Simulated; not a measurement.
**Al$_{3}$Ni: density, localisation and related maps**

The calculation's input:

```
crystal:
  lattice:
    - [6.55890518, 0.0, 0.0]
    - [0.0, 7.30433827, 0.0]
    - [0.0, 0.0, 4.77057136]
  atoms:
    - { symbol: Al, position: [0.01038413, 0.25, 0.91571248] }
    - { symbol: Al, position: [0.17132076, 0.44389873, 0.36380374] }
    - { symbol: Al, position: [0.17132076, 0.05610127, 0.36380374] }
    - { symbol: Al, position: [0.32867924, 0.55610127, 0.86380374] }
    - { symbol: Al, position: [0.67132076, 0.44389873, 0.13619626] }
    - { symbol: Al, position: [0.82867924, 0.94389873, 0.63619626] }
    - { symbol: Al, position: [0.67132076, 0.05610127, 0.13619626] }
    - { symbol: Al, position: [0.82867924, 0.55610127, 0.63619626] }
    - { symbol: Al, position: [0.32867924, 0.94389873, 0.86380374] }
    - { symbol: Al, position: [0.51038413, 0.25, 0.58428752] }
    - { symbol: Al, position: [0.98961587, 0.75, 0.08428752] }
    - { symbol: Al, position: [0.48961587, 0.75, 0.41571248] }
    - { symbol: Ni, position: [0.87107884, 0.25, 0.44428404] }
    - { symbol: Ni, position: [0.37107884, 0.25, 0.05571596] }
    - { symbol: Ni, position: [0.12892116, 0.75, 0.55571596] }
    - { symbol: Ni, position: [0.62892116, 0.75, 0.94428404] }
basis:
  ecutwfc: 420
kpoints:
  mp_grid: { grid: [6, 6, 8] }
hamiltonian:
  xc: pbesol
scf:
  occupations: { method: gaussian, width: 0.1 }
output:
  forces: true
  stress: true
  eigenvalues: true
  populations: true
  write_density: true
  write_potential: true
  elf: true
  volumetric_format: npy
```

Launched as:

```sh
dft run input.yaml --threads 4 --pin off --max-ram 10240MiB --backend cpu --events-out ev --progress --plain --runs-dir out
```

Below, planes, directions and counts refer to the conventional cell (a = 6.56 Å, b = 7.30 Å, c = 4.77 Å, α = 90.00°, β = 90.00°, γ = 90.00°).

Space group Pnma; a cell that goes back to a database of computed crystals (as listed there, or changed since), not necessarily the ambient phase; computed without spin polarisation.

All numbers below come from an electronic-structure code, DFT PBEsol, scalar-relativistic, plane waves, PAW.

In a PAW calculation such maps are meaningful between the atoms, not at the nuclei.

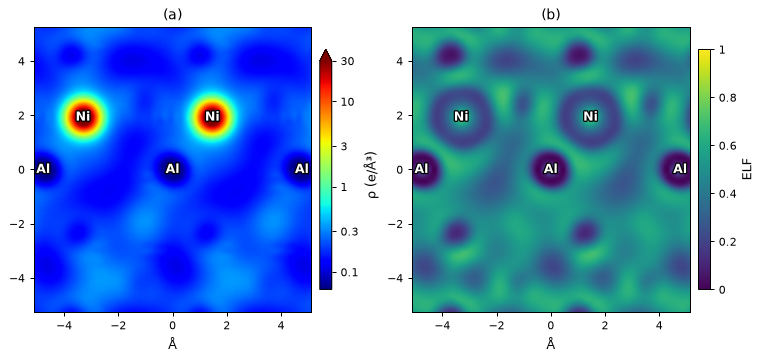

Figure 1. (a) valence pseudo-density; (b) electron localisation function on the (110) plane of the conventional cell.

Q: Interpret the plot.

A:
- Atoms in the plane: Al and Ni.
- Atoms just off the plane (Al, 0.5 Å away) can leave unmarked features too.
- Al–Ni (2.43 Å): ρ at the midpoint is about 0.36 e/Å³; the ELF peaks at about 0.65 between the atoms.
- Between the atoms the lowest density in this plane is 0.11 e/Å³.
- The features right at Ni lie inside the PAW spheres, where the map follows smoothed inner orbitals and isn't to be read closely.

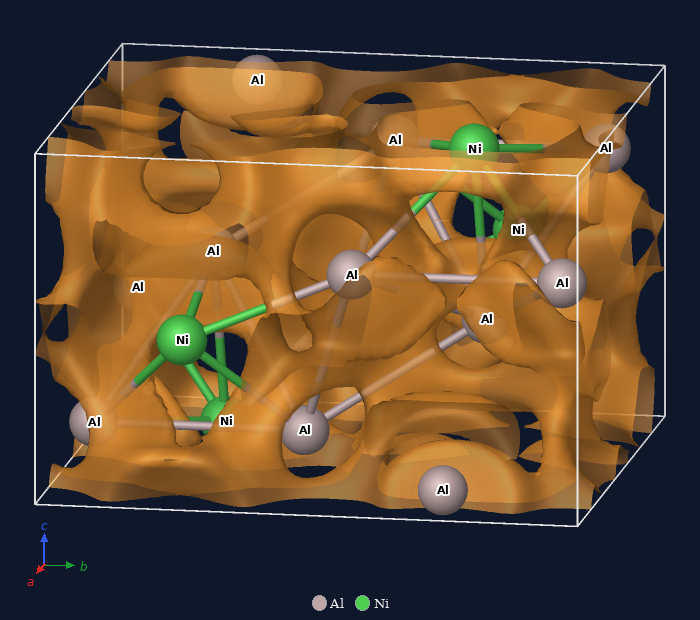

Figure 2. Isosurface of the electron localisation function at 0.55 (orange), seen slightly off an axis. Only the valence region is drawn (cores and ρ < 0.01 e/Å³ removed). Sticks mark near contacts.

Q: Describe the localisation domains.

A: The ELF exceeds this value in one network that runs through the whole crystal, counted in one cell of 16 atoms. Regions shared between cells count once. Profiles from the grid: Al–Al (2.72 Å): the ELF is about 0.60 at the midpoint.

Q: Metal or insulator at this level of theory?

A: It is metallic or semimetallic at this level of theory: no gap opens.

Time and hardware: the PBEsol single point behind this (16 atoms in its input) took 43 s of wall time on 4 threads of AMD EPYC 7R43 (Zen 3), with a peak memory of 1.3 GiB. The host was shared with other jobs. The program was a development build.
